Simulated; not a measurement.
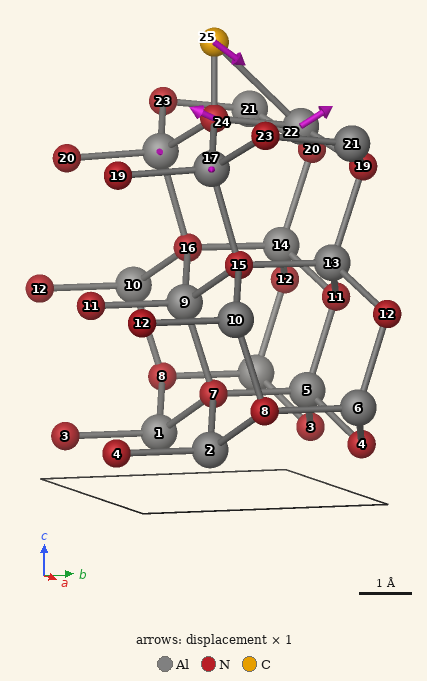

A constrained relaxation of a slab of composition Al₁₂CN₁₂ (cut from the P6_3mc phase). The starting structure is drawn; purple arrows show the displacements, at their true length.

The picture is a ball-and-stick view of the cell of the calculation, outlined in the plane, without the vacuum (origin shifted), seen slightly off an axis.

Case: C put at a top N site. The slab is the (1 0 0) face of AlN with C on it. 12 atoms are held fixed.

These are results of DFT PBE+D3(BJ), scalar-relativistic, plane waves, PAW, not measurements. (plane-wave cutoff 420 eV; k-point mesh 5 × 6 × 1; occupations gaussian; smearing width 0.05 eV; collinear spin; dipole correction; atoms relaxed in a fixed cell; force threshold 0.03 eV/Å; at most 70 steps)

Q: Describe the change and its energy.

A: The atom that moves furthest is the C atom (0.80 Å at 53° to the normal (−c side)). By element the largest moves are C 0.80 Å, Al 0.75 Å, N 0.56 Å. The cell stays as it was. Near-neighbour distances that change, for instance: Al–N 3.229 → 2.059 Å, Al–N 1.770 → 2.923 Å, Al–C 2.440 → 1.965 Å, Al–N 1.834 → 1.955 Å. Near contacts open, among them: Al–N (1.77 → 2.92 Å). Bond angles that change, for instance: Al–N–Al 113.2° → 93.2°, Al–N–Al 101.3° → 119.6°, N–Al–N 109.2° → 91.8°. The energy falls by 1.798 eV per cell of the calculation in 14 accepted moves (15 points after the start). Largest force component left free by the constraints: 1.8 eV/Å at the start, 0.0053 eV/Å at the end. 1 step only repeated the SCF at the same geometry.

Limits of the set-up: the periodic images lie only 5.0 Å apart, so the values are limited by the cell's size.

Timing: the PBE+D3(BJ) relaxation behind this (25 atoms in its input) took 5.6 min on 4 threads of AMD EPYC 9R45 (Zen 5), with a peak memory of 2.3 GiB. The command was `dft run input.yaml --threads 4 --pin off --max-ram 10240MiB --backend cpu --events-out ev --progress --plain --runs-dir out`. The host was shared, and the program was a development build.
